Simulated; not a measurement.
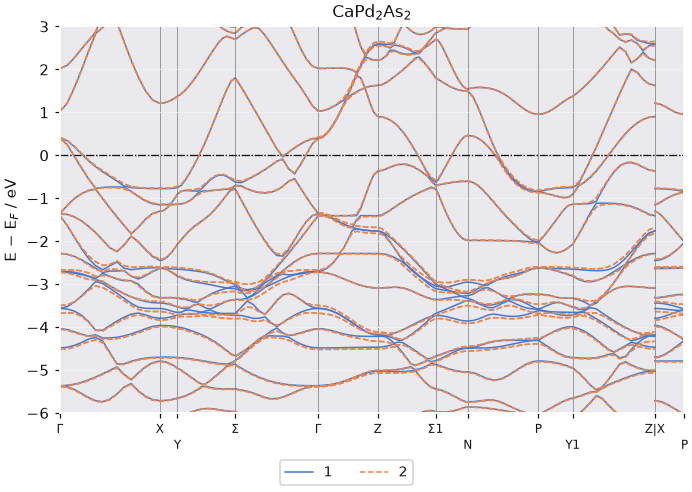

Band structures of CaPd₂As₂, space group I4/mmm, 5 atoms in the primitive cell (a = 4.310 Å, c = 10.227 Å (tetragonal axes)), by two methods on the same cell. Each is counted from its own Fermi level.

Q: Which curve is which? The methods: r2SCAN, r2SCAN+SOC.

A: 1 is r2SCAN; 2 is r2SCAN+SOC. r2SCAN gives a metal and r2SCAN+SOC gives a metal. Spin-orbit coupling splits levels that are degenerate without it.

Settings. r2SCAN: built-in PAW, no spin polarisation, no spin-orbit coupling, 9×9×9 k mesh, 500 eV cutoff, Fermi-Dirac smearing of 0.05 eV. r2SCAN+SOC: built-in PAW, spin-orbit coupling, no magnetisation, 7×7×7 k mesh, 500 eV cutoff, Fermi-Dirac smearing of 0.05 eV.

In reduced coordinates of the cell that was run, X is (0, 0, 0.5), Y is (−0.089, 0.089, 0.5), Σ is (−0.294, 0.294, 0.294), Z is (0.5, 0.5, −0.5), Σ1 is (0.294, 0.706, −0.294), N is (0, 0.5, 0), P is (0.25, 0.25, 0.25) and Y1 is (0.5, 0.5, −0.089). The PAW data sets were made with another functional. The cell is a database's computed one.

Wall times with 5 atoms in the input: r2SCAN band structure, 16 s; r2SCAN band structure with spin-orbit coupling, 2.4 min. They ran on 2 threads of Intel Xeon 6975P-C (Granite Rapids). The times give a sense of scale, and aren't a controlled comparison. The hosts were shared, so the times are rough. The program was a development build.
